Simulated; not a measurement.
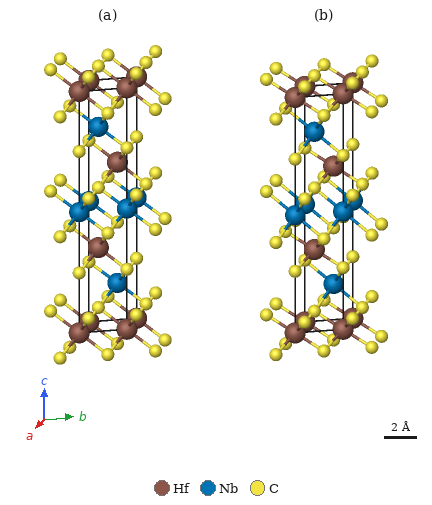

Left: a symmetric starting cell of HfNbC₂. Right: the same structure after one change, at the same scale. Style: ball-and-stick. Shown: the conventional cell (3 times the calculation's cell), slightly off an axis. Lengths and directions refer to the drawn axes.

These are results of an electronic-structure code, DFT PBEsol, scalar-relativistic, plane waves, PAW, not measurements. Set-up: plane-wave cutoff 420 eV; k-point mesh 15 × 15 × 15; occupations gaussian; smearing width 0.1 eV; no spin polarisation.

Q: Which change leads from the left to the right?

A: The cell is strained by −2.4 % along c and +0.6 % across it (volume −1.4 %) and the C atoms are displaced by 0.21 Å relative to the cell. No relaxation follows. The starting cell wasn't computed here and needn't be at equilibrium, so pressure and forces aren't due to the change alone.

Q: What does the change do?

A: The pressure is 1.5 GPa (not all of it need come from the change, since the unchanged cell can be under pressure at this level too). The principal stresses (compression positive) are 5.5 GPa along c and −0.5 GPa across it. The largest forces, 4.6 eV/Å, act on 2 C atoms of the calculation's cell. The forces point straight back along the displacements (cosine −1.00). Among the bonded contacts that change: C–Hf 2.296 → 2.173 Å, C–Nb 2.267 → 2.380 Å. The space group stays R-3m (No. 166).

The PBEsol single point behind this (4 atoms in its input) took 14 s on one thread (processor not recorded). Command: `dft run input.yaml --threads 1 --pin off --max-ram 1331MiB --backend cpu --events-out ev --progress --plain --runs-dir out`. The program was a development build.
